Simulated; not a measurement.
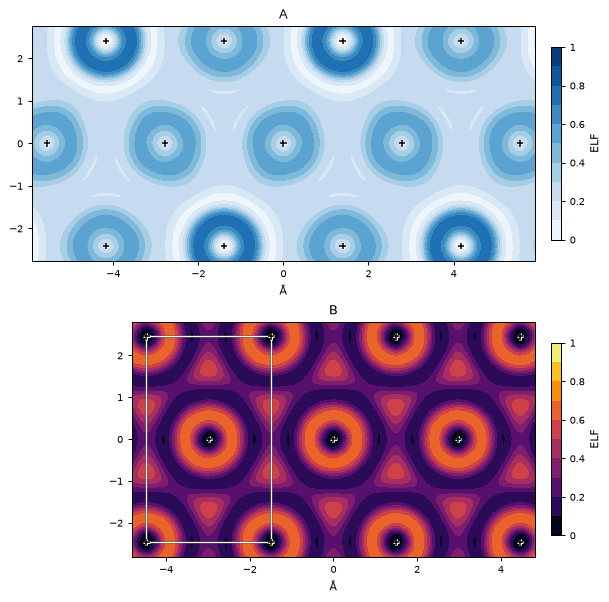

The electron localisation function of 2 systems, each on a plane through atoms (crosses mark nuclei in the plane).

Theory: DFT r2SCAN, scalar-relativistic, plane waves, PAW.

System 1: Ti, the (101) plane of the conventional cell. Space group Immm; changed on purpose from its base cell (strain +0.0750 x Voigt [0, 0, 0, 0, 0, 1], atoms carried along); computed pressure about 5 GPa in this cell; computed without spin polarisation.

```yaml
crystal:
  lattice:
    - [1.95387, -1.95387, 0.00000]
    - [2.10613, 2.10613, 0.00000]
    - [0.00000, 0.00000, 4.06000]
  atoms:
    - { symbol: Ti, position: [0.00000, 0.00000, 0.00000] }
    - { symbol: Ti, position: [0.50000, 0.50000, 0.50000] }
```

System 2: ScPd3, the (111) plane of the conventional cell. Space group Pm-3m; changed on purpose from its base cell (volume × 0.97); computed pressure about 5 GPa in this cell; computed without spin polarisation.

```cif
data_structure
_symmetry_space_group_name_H-M 'P 1'
_symmetry_Int_Tables_number 1
_cell_length_a 3.9341
_cell_length_b 3.9341
_cell_length_c 3.9341
_cell_angle_alpha 90.000
_cell_angle_beta 90.000
_cell_angle_gamma 90.000
_cell_volume 60.89
loop_
_atom_site_label
_atom_site_type_symbol
_atom_site_fract_x
_atom_site_fract_y
_atom_site_fract_z
_atom_site_occupancy
Sc1 Sc 0.00000 0.00000 0.00000 1
Pd1 Pd 0.00000 0.50000 0.50000 1
Pd2 Pd 0.50000 0.00000 0.50000 1
Pd3 Pd 0.50000 0.50000 0.00000 1
```

Question: Match each panel to its system.

Answer: Panel A is system 2, ScPd3: the plane holds Sc and Pd. Sc–Pd (2.78 Å): the ELF is about 0.20 at the midpoint (no shared electron pair shows on this line). Panel B is system 1, Ti: the plane holds Ti. Ti–Ti (2.87 Å): the ELF is about 0.25 at the midpoint; no localised pair shows between them.

Time and hardware: of two timed runs behind this (r2SCAN single point), the shorter took 25 s of wall time and the longer 33 s, on one thread of Arm Neoverse V1. Launch command: `dft run input.yaml --threads 1 --pin off --max-ram 2560MiB --backend cpu --events-out ev --progress --plain --runs-dir out`. The hosts were shared with other jobs. The program was a development build.
